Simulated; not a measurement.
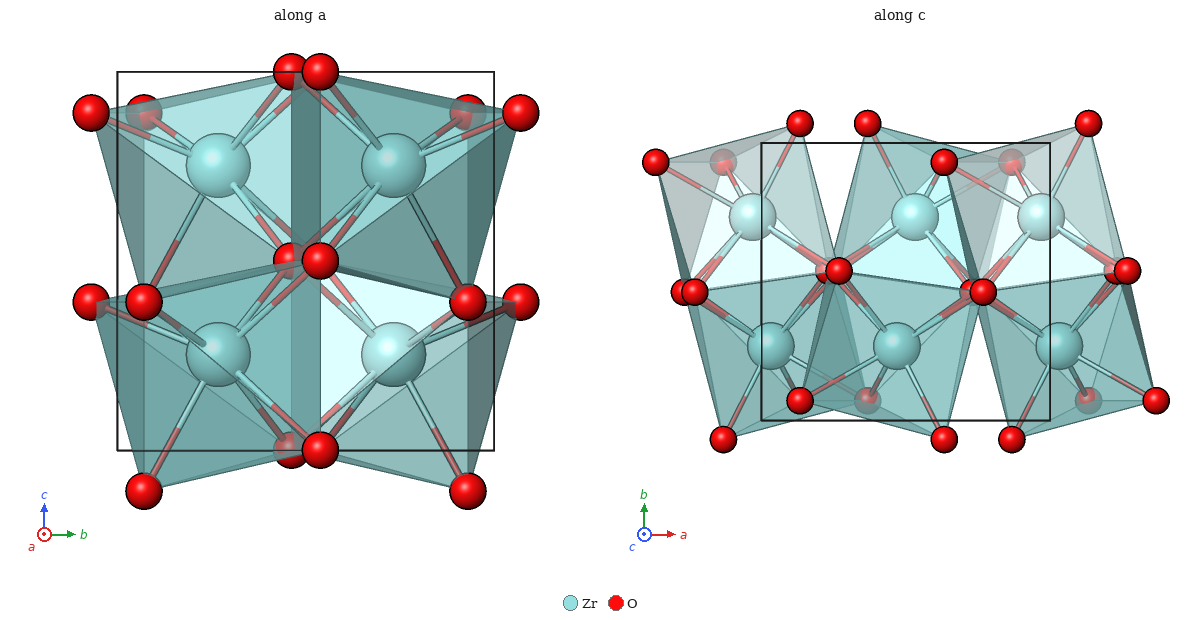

This polyhedral model is shown along the a axis and along the c axis. Lines trace the edges of the conventional unit cell. Some atoms of the next cells are drawn as well.

ZrO2, space group Pca2_1 (No. 29), a = 5.26 Å, b = 5.05 Å, c = 5.07 Å, α = 90.00°, β = 90.00°, γ = 90.00°.

Method used: unnamed code, DFT, PBEsol, plane waves, PAW. It ran with an energy cutoff of 420 eV, a 4×4×4 k-point mesh, no spin polarisation.

### Metal or not?

An insulator at this level, with a gap of 3.87 eV, indirect; the smallest direct gap is 3.97 eV.

### State the electronic part of the dielectric constant.

ε∞ averages 5.5.

Provenance: a structure as deposited in the Crystallography Open Database. Earlier steps of the study may have refined or changed the cell and positions. The program was used for an electronic-structure calculation on it.

Cost: the PBEsol phonon run behind this needed 3.5 min of wall time on 4 threads of Arm Neoverse V1, with a peak memory of 1.8 GiB. The host was shared, and the program was a development build.
